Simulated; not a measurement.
**Single-point calculation of BaTiO₃ (part 2 of 2)**

The same run, continued: BaTiO₃ (slab, 15 atoms in the cell); DFT PBE, scalar-relativistic, plane waves, PAW, no spin polarisation; cutoff 420 eV, 7×7×1 k-mesh, Gaussian smearing of 0.05 eV. The structure derives from an entry of the Crystallography Open Database. It belongs to a series of runs on one base structure; here: (1 0 1) slab cut from the bulk.

Geometry of the input (Å; fractional positions):
```
4.0598  0.0000  0.0000
0.0215  4.0597  0.0000
0.0000  0.0000  25.2164
O  0.5090  0.0197  0.2974
O  0.0197  0.5090  0.2974
Ti 0.4781  0.4781  0.3024
O  0.5065  0.5065  0.3762
Ba 0.9897  0.9897  0.3806
O  0.5038  0.0144  0.4584
O  0.0144  0.5038  0.4584
Ti 0.4728  0.4728  0.4634
O  0.5012  0.5012  0.5372
Ba 0.9845  0.9845  0.5416
O  0.4985  0.0091  0.6194
O  0.0091  0.4985  0.6194
Ti 0.4675  0.4675  0.6244
O  0.4959  0.4959  0.6982
Ba 0.9792  0.9792  0.7026
```

```
SCF converged after 19 iterations
Free energy (F): -30476.475740 eV
Harris-Foulkes:  -30476.475740 eV  (|F-HF|=2.85e-8)
Internal energy: -30476.473297 eV  (E = F + TS)
E sigma→0 (E₀):  -30476.474519 eV
Entropy (-TS):   -0.002443 eV (-0.163 meV/atom)
Fermi energy:    3.546437 eV
Dipole field:    D = 0.142413 V/Å  (p = 0.327090 e·Å, saw-weighted, corrected)
Work function:   Φ+ = 2.1982 eV (in doubt: plateau slope 1.5e-2 eV/Å)   Φ− = 5.7917 eV
Levels:          The Fermi level and band energies are counted from a zero that moves with the ramp; work functions are not
Vacuum region:   at the solve's end the planar-averaged density reaches 9.14e-5 e/Å³ inside the ramp window [0.9403, 0.0597] (bound 1e-5 e/Å³)
--- Per-component energies (eV) ---
  E_band       = -1423.015517
  E_kinetic    = 2895.815938
  E_local      = -97262.002920  (includes V_loc(G=0)·N_el)
  E_nonlocal   = 611.819700
  E_hartree    = 47442.542808
  E_xc         = -1468.308492
  E_vxc        = -1629.898292  (∫ρ·V_xc dr)
  E_paw        = -20233.323617  (= ΣΔE_a)
  E_vpaw       = -927.183272  (= ΣTr[D̂ρ^β])
  E_aug_tail   = 0.022021  (compensation charges beyond the density's cutoff)
  E_efield     = 0.023291  (sawtooth field / dipole correction)
  E_vefield    = 3.272340  (∫n·V_field dr)
  E_ewald      = 37536.937975
  E_smearing   = -0.002443  (= −TS)
  E_closure    = 0.000000  (closes the sum)
  Σ components = -30476.475740   (vs F -30476.475740, Δ=0.00e0)
--- Forces (eV/Å), atoms counted from 1 ---
  atom   1  O      0.03058230     0.39776062     0.06922625
  atom   2  O      0.39791715     0.02847335     0.06922625
  atom   3  Ti    -0.36807603    -0.36613002     0.42047270
  atom   4  O     -0.05805994    -0.05775298     0.72134550
  atom   5  Ba     0.00414218     0.00412028    -1.24119901
  atom   6  O     -0.00612116     0.07169572     0.55201201
  atom   7  O      0.07166226    -0.00650113     0.55201201
  atom   8  Ti    -0.11035848    -0.10977502    -1.50793508
  atom   9  O      0.04171183     0.04149130     1.17404092
  atom  10  Ba    -0.01025056    -0.01019637    -0.84661579
  atom  11  O      0.02440421    -0.12945541     0.68816092
  atom  12  O     -0.12932422     0.02509010     0.68816092
  atom  13  Ti     0.08755681     0.08709390    -0.93965023
  atom  14  O      0.10298227     0.10243781     0.32844141
  atom  15  Ba    -0.07876095    -0.07834454    -0.72830343
  max |Σ_I F_I| component: 6.05e-4 eV/Å
--- Stress (GPa, compression-positive) ---
       -2.277249       0.022654      -0.020503
        0.022654      -2.277489      -0.020395
       -0.020503      -0.020395      -0.672575
  P = ⅓ Tr σ = -1.7424 GPa (-17.424 kbar)
--- Band table (eV; the first three rows and the last of 16) ---
  k-point 0: bands = ["-55.2320", "-54.2437", "-53.1598", "-31.5247", "-31.5157", "-31.4893", "-30.5447", "-30.5002", "-30.4997", "-29.5868", "-29.3449", "-29.3339", "-25.3052", "-23.2190", "-21.9432", "-15.8836", "-15.1564", "-14.9381", "-14.7073", "-14.2775", "-13.9528", "-13.4265", "-12.9506", "-12.4466", "-10.4792", "-10.2829", "-10.2776", "-8.3689", "-8.3638", "-8.2884", "-7.1114", "-7.1075", "-6.9533", "-1.8488", "-1.4790", "-1.4477", "-1.1162", "-0.8811", "-0.7283", "-0.4696", "-0.4636", "-0.4127", "-0.3635", "-0.1866", "-0.0835", "0.0084", "0.3239", "0.3470", "0.6342", "0.7382", "0.8953", "1.0530", "1.3595", "1.4078", "1.5768", "1.5787", "1.7904", "2.3351", "2.5824", "2.8024", "3.3655", "3.6061", "4.1057", "4.1093", "4.7184", "4.7946", "5.0828", "5.2263", "5.4556", "5.6674", "5.8759", "6.0641", "6.1823", "6.3313", "6.3680"]
  k-point 1: bands = ["-55.2319", "-54.2435", "-53.1596", "-31.5304", "-31.5179", "-31.4889", "-30.5444", "-30.5078", "-30.4996", "-29.5864", "-29.3497", "-29.3362", "-25.2941", "-23.2042", "-21.9282", "-15.8313", "-15.1509", "-14.9685", "-14.6849", "-14.2786", "-13.9449", "-13.4472", "-12.8999", "-12.4321", "-10.4924", "-10.2783", "-10.2471", "-8.3609", "-8.3354", "-8.3139", "-7.1026", "-7.0772", "-6.9800", "-1.9216", "-1.6784", "-1.4801", "-1.3437", "-1.0779", "-0.8502", "-0.6964", "-0.5145", "-0.4737", "-0.3713", "-0.3291", "-0.1447", "-0.0303", "0.2354", "0.3053", "0.5178", "0.7033", "0.8095", "1.0273", "1.1122", "1.3084", "1.4137", "1.5331", "1.9715", "2.3145", "2.3910", "2.8179", "3.5265", "3.7649", "4.0845", "4.1631", "4.8636", "5.1124", "5.1404", "5.2902", "5.6954", "5.8526", "6.1431", "6.1574", "6.2351", "6.3897", "6.5859"]
  k-point 2: bands = ["-55.2316", "-54.2432", "-53.1594", "-31.5475", "-31.5184", "-31.4878", "-30.5441", "-30.5249", "-30.4989", "-29.5856", "-29.3645", "-29.3373", "-25.2690", "-23.1706", "-21.8943", "-15.7400", "-15.1307", "-15.0207", "-14.6740", "-14.2489", "-13.9125", "-13.4979", "-12.7848", "-12.3821", "-10.5036", "-10.2590", "-10.2030", "-8.3762", "-8.3325", "-8.2724", "-7.0768", "-7.0373", "-7.0122", "-2.3358", "-2.0864", "-1.7249", "-1.4747", "-1.2743", "-1.1170", "-1.0483", "-0.9342", "-0.8294", "-0.5308", "-0.3908", "-0.2096", "-0.1073", "0.0757", "0.1863", "0.2808", "0.3671", "0.5264", "0.7818", "0.9805", "1.2200", "1.3566", "1.4751", "2.0808", "2.0902", "2.4757", "2.6087", "3.9711", "4.1514", "4.2792", "4.3855", "5.1522", "5.3448", "5.5555", "5.7004", "5.9170", "6.2168", "6.3380", "6.4847", "6.5857", "6.7038", "6.7631"]
  k-point 15: bands = ["-55.2307", "-54.2424", "-53.1585", "-31.5637", "-31.5543", "-31.4851", "-30.5461", "-30.5375", "-30.5323", "-29.5836", "-29.3800", "-29.3694", "-25.2029", "-23.0854", "-21.8082", "-15.1923", "-15.0992", "-14.9885", "-14.4740", "-13.9070", "-13.8864", "-13.4251", "-12.3335", "-12.3166", "-10.7309", "-10.6711", "-10.5550", "-8.7694", "-8.7091", "-8.6285", "-7.4944", "-7.4322", "-7.2490", "-3.0266", "-2.5303", "-2.2343", "-1.9096", "-1.6924", "-1.6554", "-1.5666", "-1.3545", "-0.8853", "-0.7228", "-0.5591", "-0.4322", "-0.3426", "-0.0031", "0.0777", "0.2183", "0.2548", "0.5374", "0.6889", "0.7943", "0.8947", "1.1980", "1.2212", "1.9255", "2.4877", "2.5350", "3.6159", "4.8559", "4.9735", "5.0951", "5.4842", "5.6525", "5.9310", "6.0592", "6.2094", "6.5371", "6.7480", "6.9148", "7.0164", "7.1668", "7.4811", "7.6493"]
```

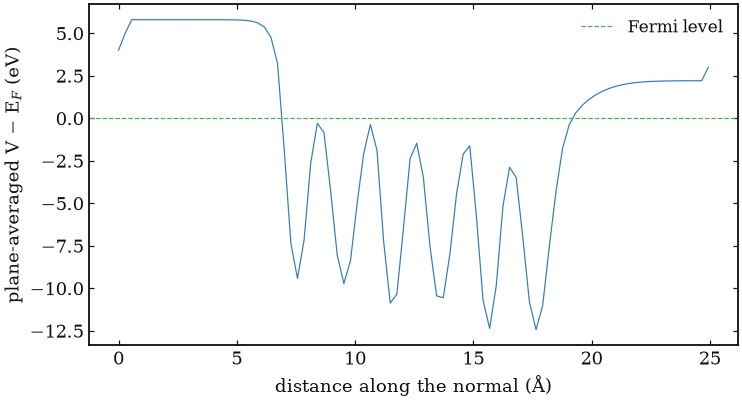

*Plane average of the electrostatic potential energy of an electron across the cell, from the Fermi level.*

The vacuum level lies 2.20 eV above the Fermi level on the upper side and 5.79 eV on the lower.

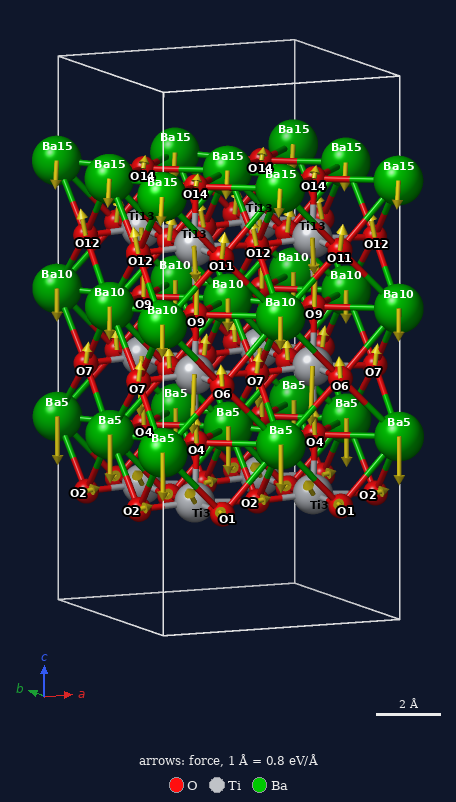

*Forces on the atoms as yellow arrows (ball-and-stick view of the 2 × 2 repeat of the cell, with the vacuum cut short, seen slightly off an axis; atoms are numbered from 1 in the order of the input).*

The largest act on Ti8 (1.52 eV/Å); Ba5 (1.24 eV/Å); O9 (1.18 eV/Å); Ti13 (0.95 eV/Å), among others. The geometry is not a stationary point of this energy.

## Key numbers

```tsv
quantity	value
outcome	converged
electrons treated	120
free energy	−30476.4757 eV
work function, top face	2.20 eV
work function, bottom face	5.79 eV
Fermi energy	3.546 eV
gap on the k-point mesh	none (metallic)
work function (upper face)	2.20 eV
largest force (length of the vector)	1.516 eV/Å
wall time	53 s (CPU time 1.7 min)
peak memory	0.87 GiB
```

## Notes

Warnings of the run: the density in the vacuum is higher than it should be, so vacuum levels may be off.

Hardware: 2 threads of Arm Neoverse V1. The host was shared with other jobs. The program was a development build.
